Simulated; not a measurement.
## Geometry relaxation, with input and output: TaN (part 5 of 6)

TaN (28 atoms in the cell); DFT PBE, scalar-relativistic, plane waves, PAW, no spin polarisation; cutoff 420 eV, 1×1×7 k-mesh, Gaussian smearing of 0.05 eV. The structure derives from an entry of the Crystallography Open Database. It belongs to a series of runs on one base structure; here: wire along [1 1 1], 28 atoms a period.

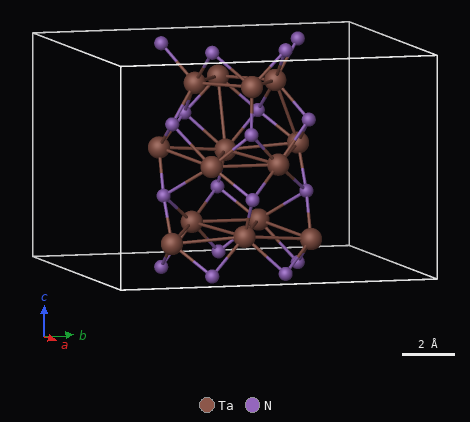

*The geometry at step 23 of the log (ball-and-stick view of the cell of the calculation, with the vacuum cut short, seen slightly off an axis).*

## Trajectory as extended XYZ, continued
```
28
Lattice="14.4000 0.0000 0.0000 0.0000 15.5000 0.0000 0.0000 0.0000 8.6149" Properties=species:S:1:pos:R:3:forces:R:3 step=16 energy=-144430.02814 pressure_GPa=-0.04 accepted=F
Ta    8.4948    7.7500    1.3790    0.0148   0.0000  -0.2299
Ta    6.3079    4.8798    4.6770   -0.0661   0.0414  -0.0503
Ta    6.3079   10.6202    4.6770   -0.0661  -0.0414  -0.0503
Ta    4.9398    7.7500    7.0369   -0.0388   0.0000   0.0813
N     5.8360    7.7500    0.1508   -0.1705   0.0000   0.3671
N     9.5330    7.7500    2.9925   -0.3031   0.0000   0.1671
N     7.9004    4.9128    5.7331   -0.0143   0.0402  -0.0727
N     7.9004   10.5871    5.7331   -0.0143  -0.0402  -0.0727
Ta    8.0921    4.8798    1.0662    0.0661   0.0414   0.0503
Ta    8.0921   10.6202    1.0662    0.0661  -0.0414   0.0503
Ta    5.9052    7.7500    4.3643   -0.0148   0.0000   0.2299
Ta    9.4602    7.7500    7.3212    0.0388   0.0000  -0.0813
N     6.4996    4.9128    0.0102    0.0143   0.0402   0.0727
N     6.4996   10.5871    8.6250    0.0143  -0.0402   0.0727
N     4.8670    7.7500    2.7507    0.3031   0.0000  -0.1671
N     8.5640    7.7500    5.5925    0.1705   0.0000  -0.3671
Ta    6.0348    6.3661    1.7601   -0.3592  -0.3724  -0.5374
Ta    8.3652    6.3661    3.9831    0.3592  -0.3724   0.5374
Ta    7.2000    9.3225    7.1791    0.0000  -0.0024   0.0000
N     9.1058    9.2782    8.5656    0.0302  -0.0855  -0.0859
N     7.2000    4.7570    2.8716    0.0000   0.3100   0.0000
N     5.2942    9.2782    5.7925   -0.0302  -0.0855   0.0859
Ta    6.0348    9.1339    1.7601   -0.3592   0.3724  -0.5374
Ta    8.3652    9.1339    3.9831    0.3592   0.3724   0.5374
Ta    7.2000    6.1775    7.1791    0.0000   0.0024   0.0000
N     9.1058    6.2218    8.5656    0.0302   0.0855  -0.0859
N     7.2000   10.7430    2.8716    0.0000  -0.3100   0.0000
N     5.2942    6.2218    5.7925   -0.0302   0.0855   0.0859
28
Lattice="14.4000 0.0000 0.0000 0.0000 15.5000 0.0000 0.0000 0.0000 8.6095" Properties=species:S:1:pos:R:3:forces:R:3 step=18 energy=-144430.13146 pressure_GPa=-0.02
Ta    8.4855    7.7500    1.3825    0.0336   0.0000   0.0363
Ta    6.3015    4.8951    4.6682   -0.0429  -0.0123  -0.0216
Ta    6.3015   10.6049    4.6682   -0.0429   0.0123  -0.0216
Ta    4.9293    7.7500    7.0284   -0.0222   0.0000   0.0910
N     5.8375    7.7500    0.1451   -0.1919   0.0000   0.0966
N     9.5178    7.7500    3.0084   -0.0505   0.0000   0.0045
N     7.8948    4.9089    5.7315    0.0015   0.0413  -0.0027
N     7.8948   10.5911    5.7315    0.0015  -0.0413  -0.0027
Ta    8.0985    4.8951    1.0714    0.0429  -0.0123   0.0216
Ta    8.0985   10.6049    1.0714    0.0429   0.0123   0.0216
Ta    5.9145    7.7500    4.3572   -0.0336   0.0000  -0.0363
Ta    9.4707    7.7500    7.3209    0.0222   0.0000  -0.0910
N     6.5052    4.9089    0.0082   -0.0015   0.0413   0.0027
N     6.5052   10.5911    8.6178   -0.0015  -0.0413   0.0027
N     4.8822    7.7500    2.7313    0.0505   0.0000  -0.0045
N     8.5625    7.7500    5.5946    0.1919   0.0000  -0.0966
Ta    6.0078    6.3544    1.7221   -0.0753   0.0119  -0.1276
Ta    8.3922    6.3544    4.0176    0.0753   0.0119   0.1276
Ta    7.2000    9.3215    7.1746    0.0000   0.0228   0.0000
N     9.1101    9.2708    8.5579   -0.0085   0.0077  -0.0010
N     7.2000    4.8104    2.8699    0.0000  -0.0089   0.0000
N     5.2899    9.2708    5.7913    0.0085   0.0077   0.0010
Ta    6.0078    9.1456    1.7221   -0.0753  -0.0119  -0.1276
Ta    8.3922    9.1456    4.0176    0.0753  -0.0119   0.1276
Ta    7.2000    6.1785    7.1746    0.0000  -0.0228   0.0000
N     9.1101    6.2292    8.5579   -0.0085  -0.0077  -0.0010
N     7.2000   10.6896    2.8699    0.0000   0.0089   0.0000
N     5.2899    6.2292    5.7913    0.0085  -0.0077   0.0010
28
Lattice="14.4000 0.0000 0.0000 0.0000 15.5000 0.0000 0.0000 0.0000 8.6452" Properties=species:S:1:pos:R:3:forces:R:3 step=19 energy=-144430.18382 pressure_GPa=-0.05
Ta    8.4952    7.7500    1.3974    0.0562   0.0000  -0.0072
Ta    6.3047    4.9023    4.6831   -0.0253  -0.0062  -0.0630
Ta    6.3047   10.5977    4.6831   -0.0253   0.0062  -0.0630
Ta    4.9185    7.7500    7.0462    0.1111   0.0000   0.1396
N     5.7298    7.7500    0.1600   -0.3046   0.0000   0.2111
N     9.5182    7.7500    3.0306   -0.0942   0.0000  -0.0323
N     7.8986    4.9283    5.7543   -0.0270   0.0598  -0.0105
N     7.8986   10.5717    5.7543   -0.0270  -0.0598  -0.0105
Ta    8.0953    4.9023    1.0804    0.0253  -0.0062   0.0630
Ta    8.0953   10.5977    1.0804    0.0253   0.0062   0.0630
Ta    5.9048    7.7500    4.3661   -0.0562   0.0000   0.0072
Ta    9.4815    7.7500    7.3624   -0.1111   0.0000  -0.1396
N     6.5014    4.9283    0.0092    0.0270   0.0598   0.0105
N     6.5014   10.5717    8.6544    0.0270  -0.0598   0.0105
N     4.8818    7.7500    2.7328    0.0942   0.0000   0.0323
N     8.6702    7.7500    5.6035    0.3046   0.0000  -0.2111
Ta    6.0096    6.3568    1.7339   -0.1504   0.0218  -0.2004
Ta    8.3903    6.3568    4.0296    0.1504   0.0218   0.2004
Ta    7.2000    9.3224    7.2043    0.0000   0.1290   0.0000
N     9.1093    9.2697    8.5973    0.0089  -0.0279   0.0124
N     7.2000    4.8029    2.8817    0.0000  -0.0083   0.0000
N     5.2907    9.2697    5.8114   -0.0089  -0.0279  -0.0124
Ta    6.0096    9.1432    1.7339   -0.1504  -0.0218  -0.2004
Ta    8.3903    9.1432    4.0296    0.1504  -0.0218   0.2004
Ta    7.2000    6.1776    7.2043    0.0000  -0.1290   0.0000
N     9.1093    6.2303    8.5973    0.0089   0.0279   0.0124
N     7.2000   10.6971    2.8817    0.0000   0.0083   0.0000
N     5.2907    6.2303    5.8114   -0.0089   0.0279  -0.0124
28
Lattice="14.4000 0.0000 0.0000 0.0000 15.5000 0.0000 0.0000 0.0000 8.6922" Properties=species:S:1:pos:R:3:forces:R:3 step=20 energy=-144430.32219 pressure_GPa=-0.06
Ta    8.5038    7.7500    1.4131    0.0625   0.0000  -0.0090
Ta    6.3108    4.9139    4.6989   -0.0847  -0.0804  -0.1123
Ta    6.3108   10.5861    4.6989   -0.0847   0.0804  -0.1123
Ta    4.9153    7.7500    7.0704    0.2410   0.0000   0.5272
N     5.5682    7.7500    0.1902   -0.5227   0.0000   0.3754
N     9.5185    7.7500    3.0516   -0.1624   0.0000  -0.1239
N     7.9041    4.9501    5.7809   -0.0620   0.0937  -0.0350
N     7.9041   10.5499    5.7809   -0.0620  -0.0937  -0.0350
Ta    8.0892    4.9139    1.0958    0.0847  -0.0804   0.1123
Ta    8.0892   10.5861    1.0958    0.0847   0.0804   0.1123
Ta    5.8962    7.7500    4.3817   -0.0625   0.0000   0.0090
Ta    9.4847    7.7500    7.4166   -0.2410   0.0000  -0.5272
N     6.4959    4.9501    0.0139    0.0620   0.0937   0.0350
N     6.4959   10.5499    8.7060    0.0620  -0.0937   0.0350
N     4.8815    7.7500    2.7432    0.1624   0.0000   0.1239
N     8.8318    7.7500    5.6046    0.5227   0.0000  -0.3754
Ta    6.0082    6.3604    1.7529   -0.3067   0.0980  -0.4491
Ta    8.3918    6.3604    4.0419    0.3067   0.0980   0.4491
Ta    7.2000    9.3367    7.2435    0.0000   0.1134   0.0000
N     9.1056    9.2663    8.6508    0.0019  -0.0165   0.0367
N     7.2000    4.7969    2.8974    0.0000  -0.0369   0.0000
N     5.2944    9.2663    5.8362   -0.0019  -0.0165  -0.0367
Ta    6.0082    9.1396    1.7529   -0.3067  -0.0980  -0.4491
Ta    8.3918    9.1396    4.0419    0.3067  -0.0980   0.4491
Ta    7.2000    6.1633    7.2435    0.0000  -0.1134   0.0000
N     9.1056    6.2337    8.6508    0.0019   0.0165   0.0367
N     7.2000   10.7031    2.8974    0.0000   0.0369   0.0000
N     5.2944    6.2337    5.8362   -0.0019   0.0165  -0.0367
28
Lattice="14.4000 0.0000 0.0000 0.0000 15.5000 0.0000 0.0000 0.0000 8.7470" Properties=species:S:1:pos:R:3:forces:R:3 step=22 energy=-144430.89975 pressure_GPa=-0.11
Ta    8.5072    7.7500    1.4128    0.0722   0.0000  -0.0718
Ta    6.3235    4.9362    4.7111   -0.1012  -0.1583  -0.1007
Ta    6.3235   10.5638    4.7111   -0.1012   0.1583  -0.1007
Ta    4.9178    7.7500    7.1420    0.0952   0.0000   0.7869
N     5.1888    7.7500    0.2885   -0.1494   0.0000   0.4792
N     9.5264    7.7500    3.0346   -0.2387   0.0000  -0.3304
N     7.9183    4.9927    5.8046   -0.1082   0.0164  -0.1514
N     7.9183   10.5073    5.8046   -0.1082  -0.0164  -0.1514
Ta    8.0765    4.9362    1.1202    0.1012  -0.1583   0.1007
Ta    8.0765   10.5638    1.1202    0.1012   0.1583   0.1007
Ta    5.8928    7.7500    4.4185   -0.0722   0.0000   0.0718
Ta    9.4822    7.7500    7.4362   -0.0952   0.0000  -0.7869
N     6.4817    4.9927    0.0267    0.1082   0.0164   0.1514
N     6.4817   10.5073    8.7737    0.1082  -0.0164   0.1514
N     4.8736    7.7500    2.7967    0.2387   0.0000   0.3304
N     9.2112    7.7500    5.5429    0.1494   0.0000  -0.4792
Ta    5.9794    6.3823    1.7549   -0.6480   0.1212  -0.6301
Ta    8.4206    6.3823    4.0764    0.6480   0.1212   0.6301
Ta    7.2000    9.3611    7.2891    0.0000  -0.0412   0.0000
N     9.0884    9.2548    8.7007   -0.0588  -0.0818   0.0088
N     7.2000    4.8087    2.9157    0.0000   0.0218   0.0000
N     5.3116    9.2548    5.8776    0.0588  -0.0818  -0.0088
Ta    5.9794    9.1177    1.7549   -0.6480  -0.1212  -0.6301
Ta    8.4206    9.1177    4.0764    0.6480  -0.1212   0.6301
Ta    7.2000    6.1389    7.2891    0.0000   0.0412   0.0000
N     9.0884    6.2452    8.7007   -0.0588   0.0818   0.0088
N     7.2000   10.6913    2.9157    0.0000  -0.0218   0.0000
N     5.3116    6.2452    5.8776    0.0588   0.0818  -0.0088
28
Lattice="14.4000 0.0000 0.0000 0.0000 15.5000 0.0000 0.0000 0.0000 8.6889" Properties=species:S:1:pos:R:3:forces:R:3 step=23 energy=-144431.20242 pressure_GPa=0.24
Ta    8.4639    7.7500    1.3448   -0.1442   0.0000   0.0959
Ta    6.3375    4.9471    4.6743    0.0879   0.0535  -0.1099
Ta    6.3375   10.5529    4.6743    0.0879  -0.0535  -0.1099
Ta    4.9389    7.7500    7.2081    0.0655   0.0000  -1.2203
N     5.0170    7.7500    0.3935   -0.9914   0.0000   0.4209
N     9.5444    7.7500    2.8921   -0.0107   0.0000   0.5199
N     7.9330    4.9972    5.7466    0.0460  -0.1045   0.0159
N     7.9330   10.5028    5.7466    0.0460   0.1045   0.0159
Ta    8.0625    4.9471    1.1182   -0.0879   0.0535   0.1099
Ta    8.0625   10.5529    1.1182   -0.0879  -0.0535   0.1099
Ta    5.9361    7.7500    4.4478    0.1442   0.0000  -0.0959
Ta    9.4611    7.7500    7.2734   -0.0655   0.0000   1.2203
N     6.4670    4.9972    0.0460   -0.0460  -0.1045  -0.0159
N     6.4670   10.5028    8.7348   -0.0460   0.1045  -0.0159
N     4.8556    7.7500    2.9005    0.0107   0.0000  -0.5199
N     9.3830    7.7500    5.3991    0.9914   0.0000  -0.4209
Ta    5.8789    6.4084    1.6836    0.3019  -0.2830   0.5351
Ta    8.5211    6.4084    4.1090   -0.3019  -0.2830  -0.5351
Ta    7.2000    9.3703    7.2407    0.0000  -0.0109   0.0000
N     9.0538    9.2308    8.6096   -0.0115   0.0931  -0.2492
N     7.2000    4.8720    2.8963    0.0000  -0.0702   0.0000
N     5.3462    9.2308    5.8718    0.0115   0.0931   0.2492
Ta    5.8789    9.0916    1.6836    0.3019   0.2830   0.5351
Ta    8.5211    9.0916    4.1090   -0.3019   0.2830  -0.5351
Ta    7.2000    6.1297    7.2407    0.0000   0.0109   0.0000
N     9.0538    6.2692    8.6096   -0.0115  -0.0931  -0.2492
N     7.2000   10.6280    2.8963    0.0000   0.0702   0.0000
N     5.3462    6.2692    5.8718    0.0115  -0.0931   0.2492
28
Lattice="14.4000 0.0000 0.0000 0.0000 15.5000 0.0000 0.0000 0.0000 8.7214" Properties=species:S:1:pos:R:3:forces:R:3 step=24 energy=-144431.36805 pressure_GPa=-0.26
Ta    8.4568    7.7500    1.3504   -0.1727   0.0000   0.0450
Ta    6.3447    4.9507    4.6791    0.0496   0.0194   0.1975
Ta    6.3447   10.5493    4.6791    0.0496  -0.0194   0.1975
Ta    4.9364    7.7500    7.2223    0.1024   0.0000   0.7100
N     4.8269    7.7500    0.4433    0.2495   0.0000  -0.7109
N     9.5351    7.7500    2.9018   -0.0949   0.0000  -0.0447
N     7.9370    4.9958    5.7595   -0.0400  -0.0652  -0.0155
N     7.9370   10.5042    5.7595   -0.0400   0.0652  -0.0155
Ta    8.0553    4.9507    1.1352   -0.0496   0.0194  -0.1975
Ta    8.0553   10.5493    1.1352   -0.0496  -0.0194  -0.1975
Ta    5.9432    7.7500    4.4638    0.1727   0.0000  -0.0450
Ta    9.4636    7.7500    7.3134   -0.1024   0.0000  -0.7100
N     6.4630    4.9958    0.0547    0.0400  -0.0652   0.0155
N     6.4630   10.5042    8.7762    0.0400   0.0652   0.0155
N     4.8649    7.7500    2.9125    0.0949   0.0000   0.0447
N     9.5731    7.7500    5.3710   -0.2495   0.0000   0.7109
Ta    5.8674    6.4050    1.7065   -0.2431   0.2225  -0.1405
Ta    8.5326    6.4050    4.1078    0.2431   0.2225   0.1405
Ta    7.2000    9.3865    7.2679    0.0000  -0.0836   0.0000
N     9.0352    9.2331    8.6314    0.0297  -0.0317  -0.1686
N     7.2000    4.8621    2.9071    0.0000   0.0960   0.0000
N     5.3648    9.2331    5.9043   -0.0297  -0.0317   0.1686
Ta    5.8674    9.0950    1.7065   -0.2431  -0.2225  -0.1405
Ta    8.5326    9.0950    4.1078    0.2431  -0.2225   0.1405
Ta    7.2000    6.1135    7.2679    0.0000   0.0836   0.0000
N     9.0352    6.2669    8.6314    0.0297   0.0317  -0.1686
N     7.2000   10.6379    2.9071    0.0000  -0.0960   0.0000
N     5.3648    6.2669    5.9043   -0.0297   0.0317   0.1686
28
Lattice="14.4000 0.0000 0.0000 0.0000 15.5000 0.0000 0.0000 0.0000 8.5757" Properties=species:S:1:pos:R:3:forces:R:3 step=25 energy=-144431.13512 pressure_GPa=0.26 accepted=F
Ta    8.3879    7.7500    1.2704   -0.1511   0.0000   0.3920
Ta    6.4173    4.9352    4.6642   -0.7919  -0.2234  -0.4050
Ta    6.4173   10.5648    4.6642   -0.7919   0.2234  -0.4050
Ta    4.8974    7.7500    7.0858    0.0639   0.0000   0.4948
N     4.7211    7.7500    0.4107   -0.0265   0.0000   0.1770
N     9.4729    7.7500    2.8287   -0.0219   0.0000  -0.0990
N     7.9834    4.9225    5.7405    0.1602   0.2782  -0.2713
N     7.9834   10.5775    5.7405    0.1602  -0.2782  -0.2713
Ta    7.9827    4.9352    1.0530    0.7919  -0.2234   0.4050
Ta    7.9827   10.5648    1.0530    0.7919   0.2234   0.4050
Ta    6.0121    7.7500    4.4468    0.1511   0.0000  -0.3920
Ta    9.5026    7.7500    7.2071   -0.0639   0.0000  -0.4948
N     6.4166    4.9225   -0.0233   -0.1602   0.2782   0.2713
N     6.4166   10.5775    8.5524   -0.1602  -0.2782   0.2713
N     4.9271    7.7500    2.8884    0.0219   0.0000   0.0990
N     9.6789    7.7500    5.3065    0.0265   0.0000  -0.1770
Ta    5.8192    6.4137    1.6092   -0.2406   0.1650   0.0731
Ta    8.5808    6.4137    4.1080    0.2406   0.1650  -0.0731
Ta    7.2000    9.3594    7.1464    0.0000  -0.1514   0.0000
N     9.0406    9.2746    8.4422   -0.0829  -0.0691   0.3438
N     7.2000    4.9612    2.8586    0.0000  -0.2730   0.0000
N     5.3594    9.2746    5.8507    0.0829  -0.0691  -0.3438
Ta    5.8192    9.0863    1.6092   -0.2406  -0.1650   0.0731
Ta    8.5808    9.0863    4.1080    0.2406  -0.1650  -0.0731
Ta    7.2000    6.1406    7.1464    0.0000   0.1514   0.0000
N     9.0406    6.2254    8.4422   -0.0829   0.0691   0.3438
N     7.2000   10.5388    2.8586    0.0000   0.2730   0.0000
N     5.3594    6.2254    5.8507    0.0829   0.0691  -0.3438
28
Lattice="14.4000 0.0000 0.0000 0.0000 15.5000 0.0000 0.0000 0.0000 8.6917" Properties=species:S:1:pos:R:3:forces:R:3 step=27 energy=-144431.43562 pressure_GPa=-0.07 accepted=F
Ta    8.4331    7.7500    1.3384   -0.1718   0.0000   0.0162
Ta    6.3639    4.9493    4.6776   -0.0052   0.0296  -0.0652
Ta    6.3639   10.5507    4.6776   -0.0052  -0.0296  -0.0652
Ta    4.9560    7.7500    7.2098   -0.0364   0.0000   0.0313
N     4.7869    7.7500    0.4236   -0.0361   0.0000   0.0368
N     9.5286    7.7500    2.8821   -0.0004   0.0000  -0.0247
N     7.9541    4.9703    5.7471   -0.0304   0.0230   0.0037
N     7.9541   10.5297    5.7471   -0.0304  -0.0230   0.0037
Ta    8.0361    4.9493    1.1169    0.0052   0.0296   0.0652
Ta    8.0361   10.5507    1.1169    0.0052  -0.0296   0.0652
Ta    5.9669    7.7500    4.4560    0.1718   0.0000  -0.0162
Ta    9.4440    7.7500    7.2763    0.0364   0.0000  -0.0313
N     6.4459    4.9703    0.0473    0.0304   0.0230  -0.0037
N     6.4459   10.5297    8.7390    0.0304  -0.0230  -0.0037
N     4.8714    7.7500    2.9124    0.0004   0.0000   0.0247
N     9.6131    7.7500    5.3709    0.0361   0.0000  -0.0368
Ta    5.8281    6.4152    1.6686    0.0449   0.0350   0.0314
Ta    8.5719    6.4152    4.1258   -0.0449   0.0350  -0.0314
Ta    7.2000    9.3994    7.2431    0.0000  -0.1453   0.0000
N     9.0220    9.2395    8.5854    0.0054  -0.0024   0.0139
N     7.2000    4.9057    2.8972    0.0000  -0.0037   0.0000
N     5.3780    9.2395    5.9007   -0.0054  -0.0024  -0.0139
Ta    5.8281    9.0848    1.6686    0.0449  -0.0350   0.0314
Ta    8.5719    9.0848    4.1258   -0.0449  -0.0350  -0.0314
Ta    7.2000    6.1006    7.2431    0.0000   0.1453   0.0000
N     9.0220    6.2605    8.5854    0.0054   0.0024   0.0139
N     7.2000   10.5943    2.8972    0.0000   0.0037   0.0000
N     5.3780    6.2605    5.9007   -0.0054   0.0024  -0.0139
28
Lattice="14.4000 0.0000 0.0000 0.0000 15.5000 0.0000 0.0000 0.0000 8.6944" Properties=species:S:1:pos:R:3:forces:R:3 step=28 energy=-144431.43934 pressure_GPa=-0.03
Ta    8.4217    7.7500    1.3351    0.0587   0.0000  -0.0475
Ta    6.3627    4.9560    4.6786   -0.0032  -0.0050   0.0157
Ta    6.3627   10.5440    4.6786   -0.0032   0.0050   0.0157
Ta    4.9422    7.7500    7.2154    0.0487   0.0000   0.0062
N     4.7785    7.7500    0.4298   -0.0094   0.0000   0.0054
N     9.5252    7.7500    2.8731   -0.0027   0.0000   0.0353
N     7.9493    4.9856    5.7526    0.0145  -0.0221  -0.0388
N     7.9493   10.5144    5.7526    0.0145   0.0221  -0.0388
Ta    8.0373    4.9560    1.1176    0.0032  -0.0050  -0.0157
Ta    8.0373   10.5440    1.1176    0.0032   0.0050  -0.0157
Ta    5.9783    7.7500    4.4611   -0.0587   0.0000   0.0475
Ta    9.4578    7.7500    7.2752   -0.0487   0.0000  -0.0062
N     6.4507    4.9856    0.0437   -0.0145  -0.0221   0.0388
N     6.4507   10.5144    8.7380   -0.0145   0.0221   0.0388
N     4.8748    7.7500    2.9231    0.0027   0.0000  -0.0353
N     9.6215    7.7500    5.3665    0.0094   0.0000  -0.0054
Ta    5.8305    6.4216    1.6740   -0.0335  -0.1351  -0.0024
Ta    8.5695    6.4216    4.1222    0.0335  -0.1351   0.0024
Ta    7.2000    9.3802    7.2453    0.0000   0.0070   0.0000
N     9.0263    9.2347    8.5873   -0.0092   0.0178   0.0182
N     7.2000    4.9101    2.8981    0.0000   0.0035   0.0000
N     5.3737    9.2347    5.9033    0.0092   0.0178  -0.0182
Ta    5.8305    9.0784    1.6740   -0.0335   0.1351  -0.0024
Ta    8.5695    9.0784    4.1222    0.0335   0.1351   0.0024
Ta    7.2000    6.1198    7.2453    0.0000  -0.0070   0.0000
N     9.0263    6.2653    8.5873   -0.0092  -0.0178   0.0182
N     7.2000   10.5899    2.8981    0.0000  -0.0035   0.0000
N     5.3737    6.2653    5.9033    0.0092  -0.0178  -0.0182
```

Run time: the PBE cell relaxation behind this (28 atoms in its input) took 16 min on 4 threads of Intel Xeon Platinum 8375C (Ice Lake), with a peak memory of 5.4 GiB. Command: `dft run input.yaml --threads 4 --pin off --max-ram 11264MiB --backend cpu --events-out ev --progress --plain --runs-dir out`. The host was shared, and the program was a development build.
